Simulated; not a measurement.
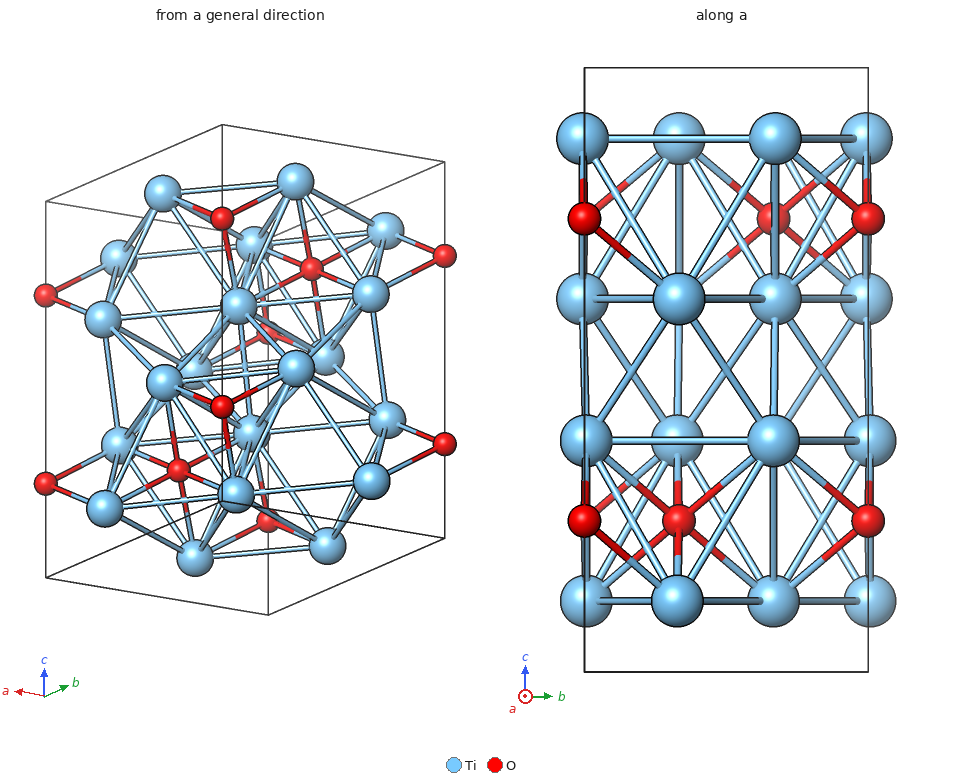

Crystal structure, ball-and-stick style, seen from a general direction and along the a axis. The lines enclose the conventional unit cell; boundary atoms appear with their images.

Lattice: a = 5.133 Å, b = 5.133 Å, c = 9.468 Å, α = 90.00°, β = 90.00°, γ = 120.00°.

A stick is drawn for O–Ti up to 2.66 Å, Ti–Ti up to 3.06 Å (cut-off distances).

What is the formula unit?

Answer. Ti$_{3}$O. The cell holds 12 Ti, 4 O, counting shared atoms by their share.

State the space group and its number.

Answer. P-31c (No. 163), with Ti on 12i, O on 2d and O on 2a.

The model was built from a structure as deposited in the Crystallography Open Database. Cell shown after relaxation with the program, DFT r2SCAN, scalar-relativistic, plane waves, PAW.

The r2SCAN cell relaxation behind this (16 atoms in its input) took 11 min of wall time on 4 threads of Intel Xeon at 2.5 GHz (Skylake/Cascade Lake), with a peak memory of 2.3 GiB. The host was shared with other jobs. The program was a development build.
